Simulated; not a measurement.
# TaSn₇O₁₆ (cell charge +1, with a compensating background) (cell with a defect): what the fields show

The calculation's input:

```
crystal:
  lattice:
    - [-4.8271903401, 4.8271903401, 0.0]
    - [-4.8271903401, -4.8271903401, 0.0]
    - [4.8271903401, 0.0, 6.4763045079]
  atoms:
    - { symbol: Ta, position: [0.625, 0.125, 0.25] }
    - { symbol: Sn, position: [0.8762394656, 0.3762394656, 0.7524789311] }
    - { symbol: Sn, position: [0.125, 0.625, 0.25] }
    - { symbol: Sn, position: [0.3737605344, 0.8737605344, 0.7475210689] }
    - { symbol: Sn, position: [-0.0004272341, 0.9995727659, -0.0008544681] }
    - { symbol: Sn, position: [0.2504272341, 0.2504272341, 0.5008544681] }
    - { symbol: Sn, position: [0.5010711945, 0.5010711945, 0.002142389] }
    - { symbol: Sn, position: [0.7489288055, 0.7489288055, 0.497857611] }
    - { symbol: O, position: [0.9236096069, 0.125, 0.25] }
    - { symbol: O, position: [0.1815887969, 0.375894362, 0.751788724] }
    - { symbol: O, position: [0.4304650649, 0.625, 0.25] }
    - { symbol: O, position: [0.6798000729, 0.874105638, 0.748211276] }
    - { symbol: O, position: [0.3263903931, 0.125, 0.25] }
    - { symbol: O, position: [0.5701999271, 0.375894362, 0.751788724] }
    - { symbol: O, position: [0.8195349351, 0.625, 0.25] }
    - { symbol: O, position: [0.0684112031, 0.874105638, 0.748211276] }
    - { symbol: O, position: [0.5066194351, 0.1956813273, 0.0132388703] }
    - { symbol: O, position: [0.7433805649, 0.432442457, 0.4867611297] }
    - { symbol: O, position: [0.0004853025, 0.6966257682, 0.000970605] }
    - { symbol: O, position: [0.2495146975, 0.9456551632, 0.499029395] }
    - { symbol: O, position: [0.5066194351, 0.817557543, 0.0132388703] }
    - { symbol: O, position: [0.7433805649, 0.0543186727, 0.4867611297] }
    - { symbol: O, position: [0.0004853025, 0.3043448368, 0.000970605] }
    - { symbol: O, position: [0.2495146975, 0.5533742318, 0.499029395] }
  host:
    lattice:
      - [4.8271903401, 0.0, 0.0]
      - [0.0, 4.8271903401, 0.0]
      - [0.0, 0.0, 3.238152254]
    atoms:
      - { symbol: Sn, position: [0.5, 0.5, 0.5] }
      - { symbol: Sn, position: [0.0, 0.0, 0.0] }
      - { symbol: O, position: [0.1934234765, 0.8065765235, 0.5] }
      - { symbol: O, position: [0.8065765235, 0.1934234765, 0.5] }
      - { symbol: O, position: [0.3065765235, 0.3065765235, 0.0] }
      - { symbol: O, position: [0.6934234765, 0.6934234765, 0.0] }
total_charge: 1
basis:
  ecutwfc: 420
  xc_grid: 2
kpoints:
  mp_grid: { grid: [3, 3, 3], shift: [0.0, 0.0, 0.0] }
hamiltonian:
  xc: pbe
scf:
  occupations: { method: gaussian, width: 0.02 }
output:
  forces: true
  stress: false
  eigenvalues: true
  charged_corrections:
    defect_position: [0.625, 0.125, 0.25]
    epsilon: [[14.0244, 0.0, 0.0], [0.0, 14.0244, 0.0], [0.0, 0.0, 10.8933]]
  write_density: true
  write_potential: true
  elf: true
  volumetric_format: npy
relax:
  adjacent_minimum: "off"
  f_tol: 0.03
  max_steps: 40
```

Launched as:

```sh
dft run input.yaml --threads 8 --pin off --max-ram 16384MiB --backend cpu --events-out ev --progress --plain --runs-dir out
```

The fields are those of the relaxed geometry.

Theory: DFT PBE, scalar-relativistic, plane waves, PAW.

In a PAW calculation such maps are meaningful between the atoms, not at the nuclei.

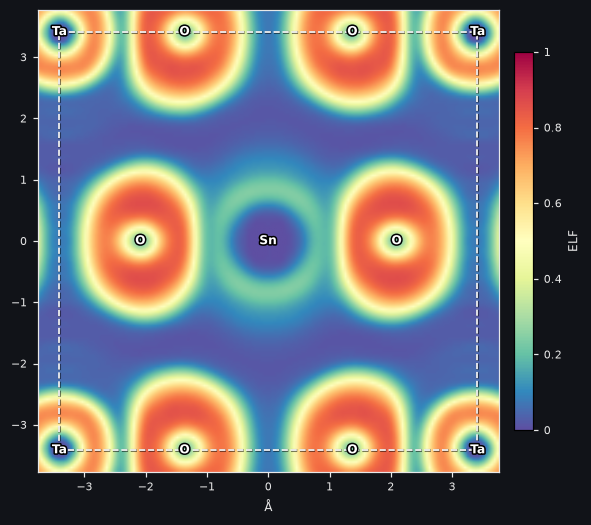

Figure 1. ELF on the (001) plane of the calculation cell.

> Read the bonding off the picture.

- The section cuts through Ta, Sn and O sites.
- Sn–O (2.09 Å): the ELF peaks at about 0.80 in the valence shell of O, 0.6 Å from its nucleus, and is about 0.25 at the midpoint: no shared electron pair shows on this line.
- The ELF also peaks beside O, away from the bonds: lone-pair regions.
- The features right at Ta lie inside the PAW spheres, where the map follows smoothed inner orbitals and isn't to be read closely.

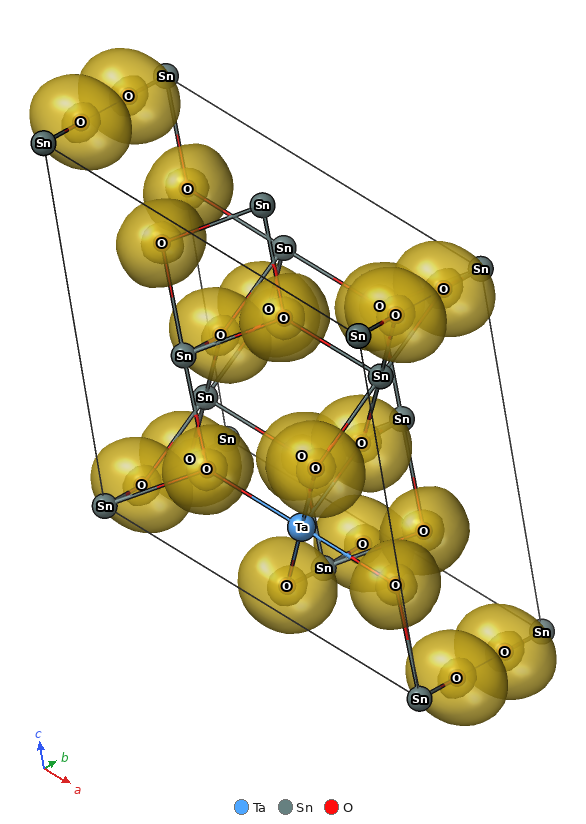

Figure 2. Isosurface of the ELF at 0.7 (yellow), seen slightly off an axis. Only the valence region is drawn (cores and ρ < 0.01 e/Å³ removed). Sticks mark near contacts.

> Describe the localisation domains.

The surface consists of 16 regions wrapped around O (the valence shell of each), counted in one cell of 24 atoms. Any copies at cell faces, edges or corners count once. Along the contacts the grid gives the following. Ta–O (2.01 Å): the ELF peaks at about 0.80 in the valence shell of O, 0.6 Å from its nucleus, and drops to about 0.20 between the two atoms (no shared electron pair shows on this line). Sn–O (2.08 Å): the ELF peaks at about 0.80 in the valence shell of O, 0.6 Å from its nucleus, and is about 0.25 at the midpoint: no localised pair shows between them.

> Does the calculation make it a metal, or give it a gap?

It is gapped, with a Kohn–Sham gap of 1.1 eV on the k-point mesh, an upper bound to the gap of this method.

Cost: the PBE relaxation behind this (24 atoms in its input) took 10 s of wall time on 8 threads of Arm Neoverse V2, with a peak memory of 1.6 GiB. The machine was shared with other jobs. The program was a development build.
